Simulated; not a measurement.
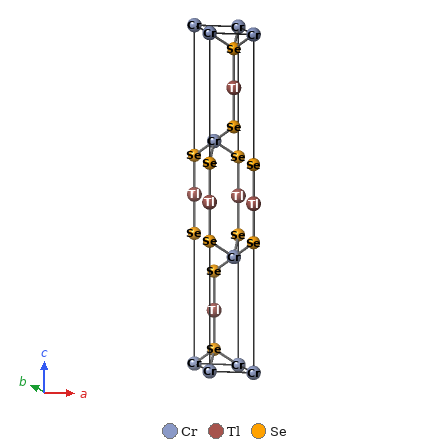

System: TlCrSe₂, space group R-3m (No. 166). The picture shows the conventional cell.

Starting cell:
```yaml
crystal:
  lattice:
    - [1.79447, 1.03604, 9.22341]
    - [-1.79447, 1.03604, 9.22341]
    - [0.00000, -2.07208, 9.22341]
  atoms:
    - { symbol: Cr, position: [0.00000, 0.00000, 0.00000] }
    - { symbol: Tl, position: [0.50000, 0.50000, 0.50000] }
    - { symbol: Se, position: [0.38463, 0.38463, 0.38463] }
    - { symbol: Se, position: [0.61537, 0.61537, 0.61537] }
```

Computed with an electronic-structure code: fixed-spin-moment curve at fixed atoms: the total collinear moment of the cell is held, energies count from the lowest point of the curve, pressure is positive in compression; plane-wave DFT of a periodic cell. Level: PBEsol, collinear spin.

cell charge 0 e; exact exchange fraction 0; potentials PAW default; wave cutoff 420 eV; k mesh 12x12x12; occupation rule Gaussian; occupation width 0.1 eV.

Describe the result: the energy above the lowest, pressure and largest site moment against held cell moment. The held cell moment takes the values 0.0, 1.0, 1.5, 2.0, 2.5, 3.0, 3.5, 4.0 μB.

The energy above the lowest is 214 meV/atom at held cell moment 0.0 μB and 120 meV/atom at 4.0 μB; the lowest computed point is at held cell moment 2.5 μB (0 meV/atom). The pressure goes from −7.218 GPa at held cell moment 0.0 μB to −1.820 GPa at 4.0 μB, not monotonically. The largest site moment rises from 0.000 μB at held cell moment 0.0 μB to 2.795 μB at 4.0 μB.

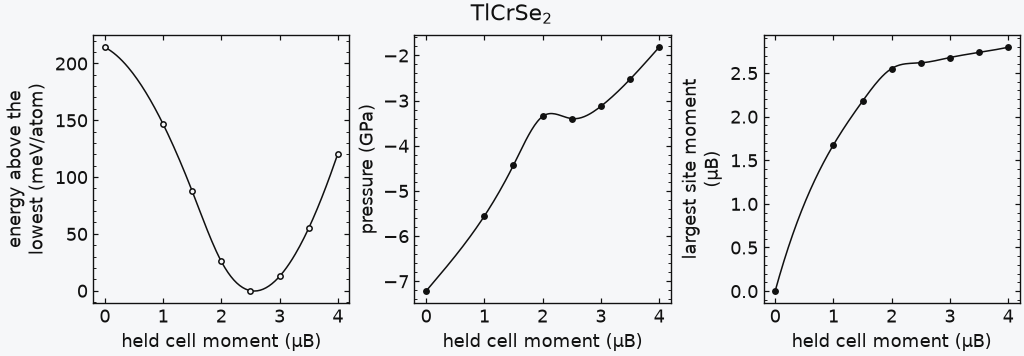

Note: one run started without moments.

Run times: 8 timed runs behind this (PBEsol single point; inputs of 4 atoms) needed 45 s to 2.2 min of wall time each (median 96 s), on one thread of Arm Neoverse V2. Launch command: `dft run input.yaml --threads 1 --pin off --max-ram 2560MiB --backend cpu --events-out ev --progress --plain --runs-dir out`. The hosts were shared with other jobs. The program was a development build.
